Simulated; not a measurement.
A periodic structure is given below.

```cif
data_structure
_symmetry_space_group_name_H-M 'I 4/m m m'
_symmetry_Int_Tables_number 139
_cell_length_a 4.2637
_cell_length_b 4.2637
_cell_length_c 13.3810
_cell_angle_alpha 90.000
_cell_angle_beta 90.000
_cell_angle_gamma 90.000
_cell_volume 243.25
loop_
_atom_site_label
_atom_site_type_symbol
_atom_site_symmetry_multiplicity
_atom_site_Wyckoff_symbol
_atom_site_fract_x
_atom_site_fract_y
_atom_site_fract_z
_atom_site_occupancy
Ba1 Ba 2 a 0.00000 0.00000 0.00000 1
Mn1 Mn 4 d 0.00000 0.50000 0.25000 1
As1 As 4 e 0.50000 0.50000 0.13808 1
```

> Describe what this structure looks like.

The material is BaMn₂As₂. The atoms follow space group I4/mmm (No. 139); the Bravais lattice is body-centred tetragonal. Prototype: ThCr₂Si₂ type. Cell content 2 Ba, 4 Mn, 4 As; Z = 2. The polyhedra are MnAs4 tetrahedra; they share corners and edges. Each Ba has eight As in a distorted cubic arrangement at 3.54 Å. Each Mn has four As in a tetrahedral arrangement at 2.61 Å. Each As atom has four Ba and four Mn (3.54 Å to Ba, 2.61 Å to Mn) around it. Some metal-metal contacts may not be counted. With all bonds counted the structure is a three-dimensional framework. Leaving out the bonds to Ba, what remains is MnAs layers parallel to (001).

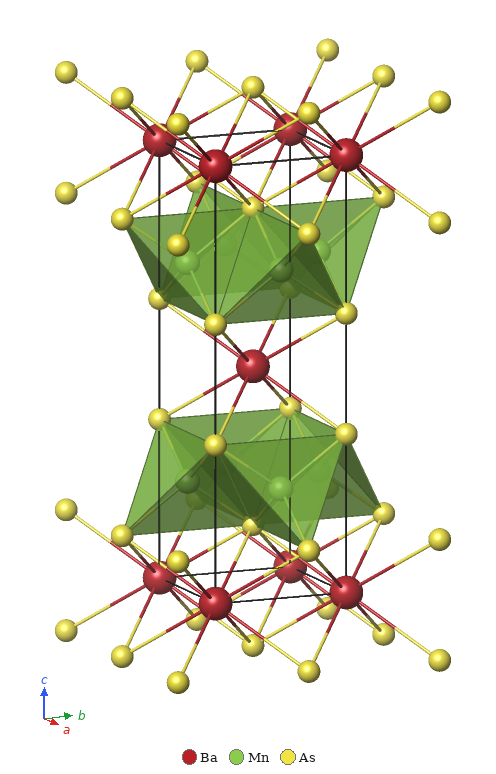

Polyhedral representation of a periodic structure, projected slightly off an axis. The frame is the conventional unit cell; atoms at its boundary are shown with their periodic copies. A few atoms beyond the faces are included.

Starting structure: a structure listed in the Materials Project. Earlier steps of the study may have refined or changed the cell and positions. It was run through an electronic-structure code as a DFT input.

At this level of theory the cell isn't at rest (stretched, at -4 GPa and forces up to 0.6 eV/Å), so its distances can differ from those at equilibrium, the more so the softer the solid.

Cost: the run behind this (5 atoms in its input) took 1.7 min (wall time) on 3 threads of Arm Neoverse V1, with a peak memory of 0.89 GiB. Launch command: `dft run input.yaml --threads 3 --pin off --max-ram 9216MiB --backend cpu --events-out ev --progress --plain --runs-dir out`. The host was shared, and the program was a development build.
